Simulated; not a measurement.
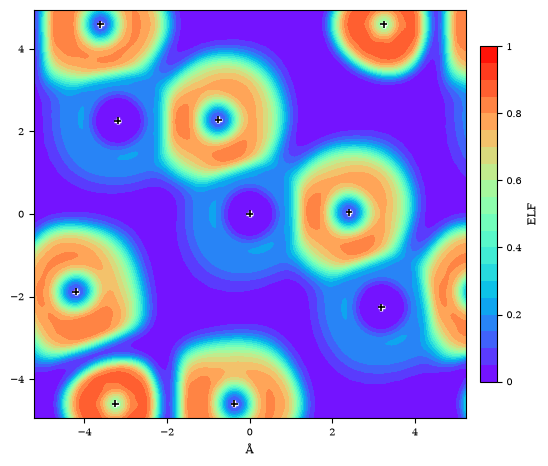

The electron localisation function on a plane through atoms (crosses mark nuclei in the plane).

Method: DFT PBEsol, scalar-relativistic, plane waves, PAW.

Candidates:
A. TiO$_{2}$, a = 3.77 Å, b = 3.77 Å, c = 9.56 Å, α = 90.00°, β = 90.00°, γ = 90.00°. Space group I4₁/amd; a cell that goes back to a database of computed crystals (as listed there, or changed since), not necessarily the ambient phase; computed without spin polarisation.
B. In$_{16}$O$_{23}$ (cell with a defect), a = 8.00 Å, b = 8.00 Å, c = 8.00 Å, α = 87.11°, β = 87.11°, γ = 87.11°. The program warned that a starting moment wasn't kept; spin-polarised, but the moments vanished.
C. KZn$_{15}$Se$_{16}$ (cell with a defect), a = 9.76 Å, b = 9.76 Å, c = 9.76 Å, α = 109.47°, β = 109.47°, γ = 109.47°. Spin-polarised.

Q: Which system is this?

A: Candidate C: KZn$_{15}$Se$_{16}$ on the (100) plane of the calculation cell, which holds K, Zn and Se. Zn–Se (2.38 Å): the ELF is about 0.55 at the midpoint. K–Se (2.89 Å): the ELF is about 0.25 at the midpoint and 0.10 at its lowest between the atoms: no shared electron pair shows on this line.

Wall-clock times: PBEsol cell relaxation (6 atoms), 12 s; PBEsol relaxation (2 runs, 32 to 39 atoms), 2.1 to 3 min each. They ran on 8 threads of Arm Neoverse V1. The times give a sense of scale, and aren't a controlled comparison. The hosts were shared with other jobs. The program was a development build.
